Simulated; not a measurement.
# LuSi₇O₁₆ (cell with a defect): what the fields show

```
CELL_PARAMETERS angstrom
4.94878 4.94878 0.00000
4.94878 -4.94878 0.00000
0.00000 0.00000 -7.31785
ATOMIC_POSITIONS crystal
Lu 0.50000 0.50000 0.00000
Si 0.50000 0.00000 0.57898
Si 0.00000 0.00000 0.00000
Si 0.00000 0.50000 0.42102
Si 0.28738 0.20193 0.26501
Si 0.20193 0.71262 0.73499
Si 0.71262 0.79807 0.26501
Si 0.79807 0.28738 0.73499
O 0.15664 0.39256 0.29506
O 0.05561 0.82535 0.86769
O 0.66536 0.89903 0.45825
O 0.73648 0.48117 0.83453
O 0.48117 0.26352 0.16547
O 0.39256 0.84336 0.70494
O 0.82535 0.94439 0.13231
O 0.89903 0.33464 0.54175
O 0.17465 0.05561 0.13231
O 0.10097 0.66536 0.54175
O 0.51883 0.73648 0.16547
O 0.60744 0.15664 0.70494
O 0.33464 0.10097 0.45825
O 0.26352 0.51883 0.83453
O 0.84336 0.60744 0.29506
O 0.94439 0.17465 0.86769
```

The SCF solution may not be the lowest one; spin-polarised.

These are results of DFT r2SCAN, scalar-relativistic, plane waves, PAW, not measurements.

In a PAW calculation such maps are meaningful between the atoms, not at the nuclei.

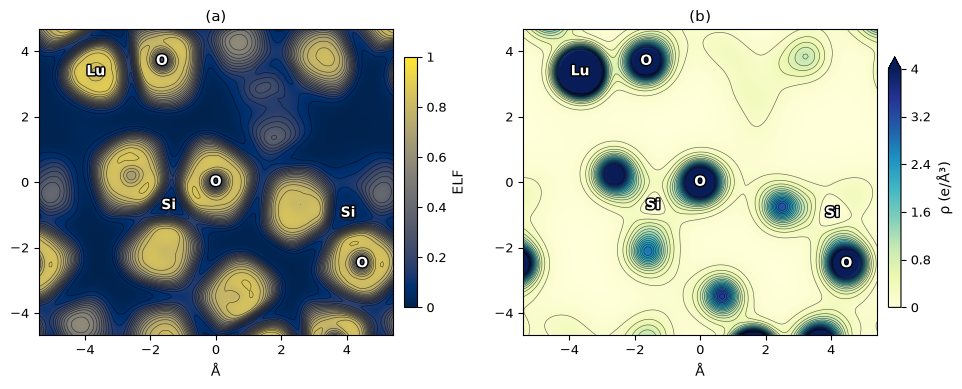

Figure 1. (a) electron localisation function; (b) valence pseudo-density on the (111) plane of the calculation cell.

What do the fields say about this system?

- Atoms in the plane: Lu, Si and O.
- Atoms just off the plane (Si, 0.4 Å away and O, 0.3 Å away) can leave unmarked features too.
- Si–O (1.62 Å): ρ is about 1.2 e/Å³ halfway; the ELF peaks at about 0.85 between the atoms (a shared but strongly polarised pair).
- Lu–O (2.05 Å): ρ at the midpoint is about 0.72 e/Å³; the ELF peaks at about 0.85 in the valence shell of O, 0.6 Å from its nucleus, and drops to about 0.15 between the two atoms: no shared electron pair shows on this line.
- Between the atoms the lowest density in this plane is 0.003 e/Å³.
- The ELF also peaks beside O, away from the bonds: lone-pair regions.
- The features right at Lu lie inside the PAW spheres, where the map follows smoothed inner orbitals and isn't to be read closely.

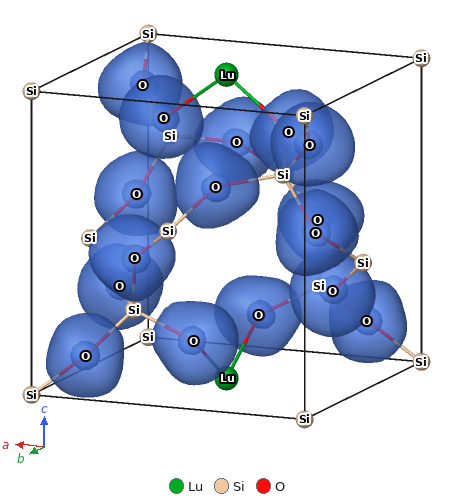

Figure 2. Isosurface of the ELF at 0.65 (blue), seen at an oblique angle. Only the valence region is drawn (cores and ρ < 0.01 e/Å³ removed). Sticks mark near contacts.

Describe the localisation domains.

At this value the surface marks out twelve regions on O in which the atom's valence shell and bonds are merged and four regions wrapped around O (the valence shell of each), counted in one cell of 24 atoms. Regions shared between cells count once. Along the contacts the grid gives the following. Si–O (1.60 Å): the ELF peaks at about 0.85 between the atoms, as expected for a shared but strongly polarised pair.

The r2SCAN relaxation behind this (24 atoms in its input) took 2.2 min of wall time on 8 threads of Arm Neoverse V1, with a peak memory of 1.2 GiB. Launch command: `dft run input.yaml --threads 8 --pin off --max-ram 14336MiB --backend cpu --events-out ev --progress --plain --runs-dir out`. The host was shared, so the time is rough. The program was a development build.
